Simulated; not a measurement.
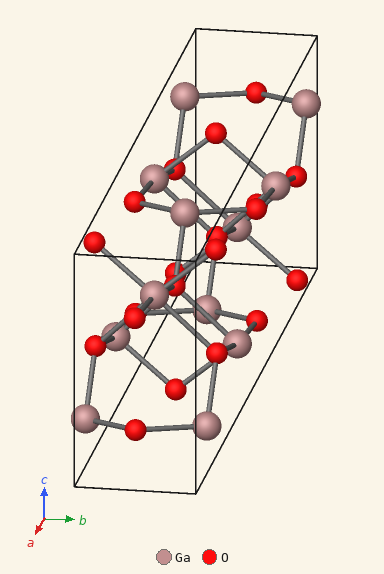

The image is a ball-and-stick drawing of a crystal, viewed along [111]. The box is the conventional unit cell; atoms on or close to its faces, edges and corners are drawn wherever they repeat.

Cell dimensions are a = 12.277 Å, b = 3.047 Å, c = 5.811 Å, α = 90.00°, β = 103.71°, γ = 90.00°.

Pairs joined by sticks: Ga–O up to 2.38 Å (cut-off distances).

The composition is Ga₂O₃.

Which of the Bravais lattices applies?

Base-centred monoclinic.

What is the topology of the bonding, in broad terms?

The bonds build a three-dimensional framework.

The cell started as a structure listed in the Materials Project. Earlier steps of the study, as a rule a relaxation of our own, may have changed the cell and positions, so they can lie some per cent off the listed ones. A calculation with the program used it as input.

The PBEsol single point behind this (40 atoms in its input) took 4.5 s of wall time on 8 threads of Arm Neoverse V2, with a peak memory of 1.9 GiB. The host was shared, and the program was a development build.
